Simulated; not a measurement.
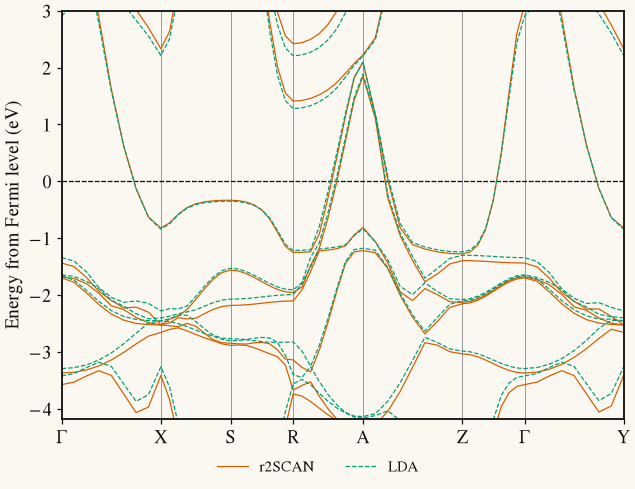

Band structures of NiAl, space group Cmmm, close to P4/mmm, 2 atoms in the primitive cell (a = 2.75 Å, b = 2.75 Å, c = 3.10 Å, α = 90.00°, β = 90.00°, γ = 90.43°), by two methods on the same cell. Each is counted from its own Fermi level.

What changes from one method to the other?

Answer. Both give a metal. Levels within 1 eV of the Fermi level in either run differ by 0.03 eV on average and by 0.13 eV at most (between R and A). Filled levels 1 to 5 eV under it lie 0.11 eV higher on average in LDA than in r2SCAN.

Settings. r2SCAN: all-electron LAPW, collinear spin, ferromagnetic start that ends with little or no moment, no spin-orbit coupling, 10×10×9 k mesh, Fermi-Dirac smearing of 0.05 eV. LDA: all-electron LAPW, collinear spin, ferromagnetic start that ends with little or no moment, no spin-orbit coupling, 10×10×9 k mesh, Fermi-Dirac smearing of 0.05 eV.

In reduced coordinates of the cell that was run, X is (0.496, 0.496, 0), S is (0, 0.5, 0), R is (0, 0.5, 0.5), A is (0.496, 0.496, 0.5), Z is (0, 0, 0.5) and Y is (−0.5, 0.5, 0). Bands are joined in order of energy. The cell is at 1 GPa in r2SCAN and −5 GPa in LDA. The cell comes from a database of computed structures, and whether it is the stable form of this composition wasn't checked.

Wall-clock times with 2 atoms in the input: LDA band structure, 11 s; r2SCAN band structure, 19 s. They ran on 2 threads of AMD EPYC 9R45 (Zen 5). Launch command: `dft run input.yaml --threads 2 --pin off --max-ram 6144MiB --backend cpu --events-out ev --progress --plain --runs-dir out`. This isn't a like-for-like benchmark. The hosts were shared with other jobs. The program was a development build.
